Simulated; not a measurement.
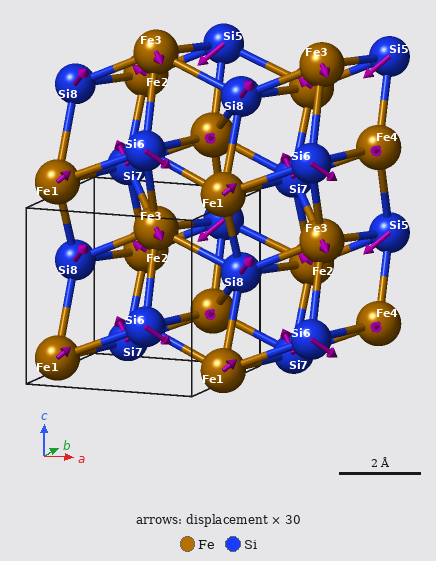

This is a relaxation of crystalline FeSi (built on the database_198 type). The starting structure is drawn; purple arrows show the displacements (the part carried along by the change of the cell is left out), 30 times their true length.

Style: ball-and-stick. Shown: the cell of the calculation, repeated 2 × 1 × 2 with one cell outlined, slightly off an axis.

Case: structure reported for this formula (P2_13, No. 198).

These are results of an electronic-structure code, DFT PBE, scalar-relativistic, plane waves, PAW, not measurements. Settings: plane-wave cutoff 420 eV; k-point mesh 8 × 8 × 8; occupations gaussian; smearing width 0.01 eV; no spin polarisation; cell and atoms relaxed; force threshold 0.01 eV/Å; at most 80 steps.

Question: Atoms of which element are displaced furthest, and by how much?

Answer: Silicon: up to 0.029 Å, against 0.015 Å for iron.

Question: What happened in the run?

Answer: The largest moves relative to the cell, 0.029 Å, are those of Si5, Si6, Si7 and Si8. Si5 goes along [−1 −1 −1]. Largest moves by element: Si 0.029 Å, Fe 0.015 Å. The volume changes by −1.3 %, with a = b = c 4.467 → 4.448 Å (−0.4 %). Near-neighbour distances that change, for instance: Fe1–Si5 2.240 → 2.275 Å, Fe1–Si6 2.337 → 2.310 Å, Fe1–Si6 (another image) 2.514 → 2.501 Å. The space group stays P2_13 (No. 198). The energy falls by 6.0 meV per atom in 3 accepted moves (4 points after the start). The largest force component goes from 0.31 to 0.00023 eV/Å. The pressure goes from −2.65 to −0.02 GPa. The SCF was repeated once at an unchanged geometry on a basis and grid sized afresh for the cell, which shifted the energy by 0.1 meV per atom at most. Cost: 93 s on 1 thread of Arm Neoverse V2 (shared host), peak memory 0.42 GiB.
